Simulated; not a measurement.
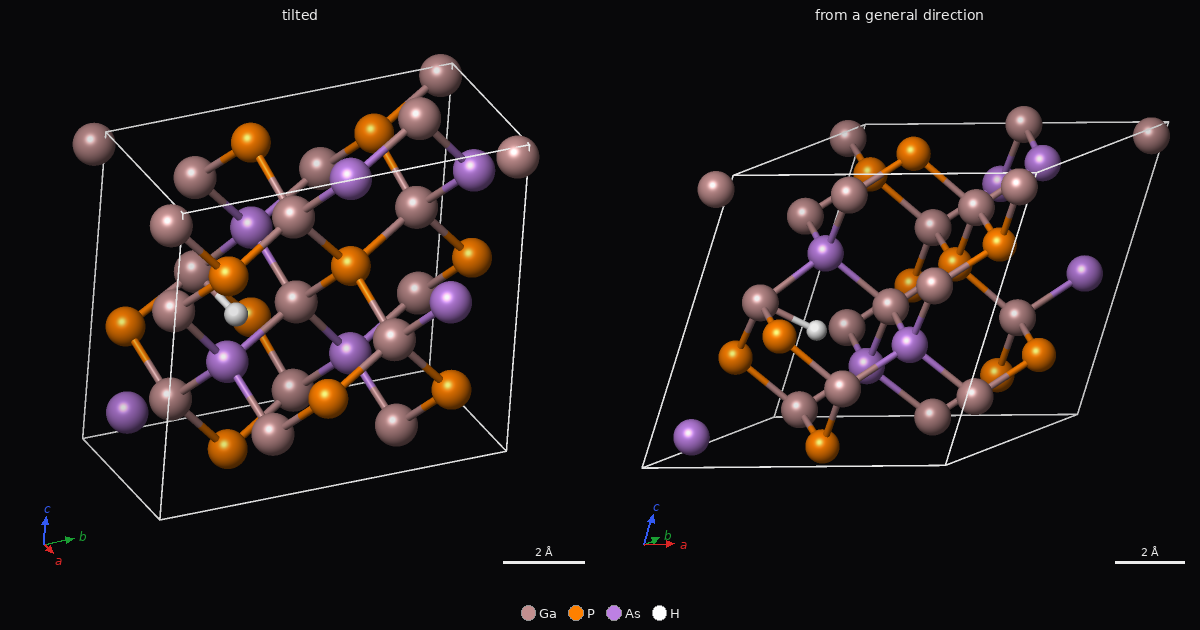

The image is a ball-and-stick drawing of a crystal, viewed slightly off an axis and from a general direction. The frame is the supercell; atoms at its boundary are shown with their periodic copies. The host is Ga2AsP, in a cell of 28 sites, and the cell is neutral.

Identify the point defect.

Answer. An interstitial hydrogen atom. It is bonded to one Ga at about 1.9 Å.

Theory: DFT PBE, scalar-relativistic, plane waves, PAW. Numerical settings: a basis cut at 420 eV, a 2×2×2 grid in reciprocal space, Gaussian smearing of 0.01 eV, collinear spins.

Does the cell have a net magnetic moment?

Answer. Yes, a net moment of 1.0 μB per cell in this solution.

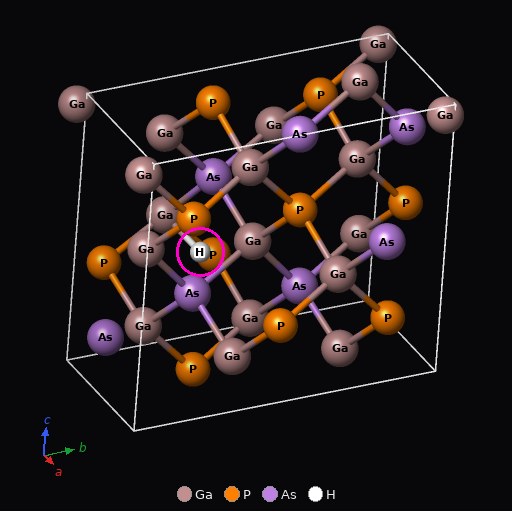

The same cell with a ring at the defect's site.

The atoms were relaxed in the host's cell with the program, DFT PBE, scalar-relativistic, plane waves, PAW.

Time and hardware: the PBE relaxation behind this (29 atoms in its input) needed 3.8 min of wall time on 4 threads of Intel Xeon 6975P-C (Granite Rapids), with a peak memory of 2.8 GiB. The machine was shared, so the time is rough. The program was a development build.
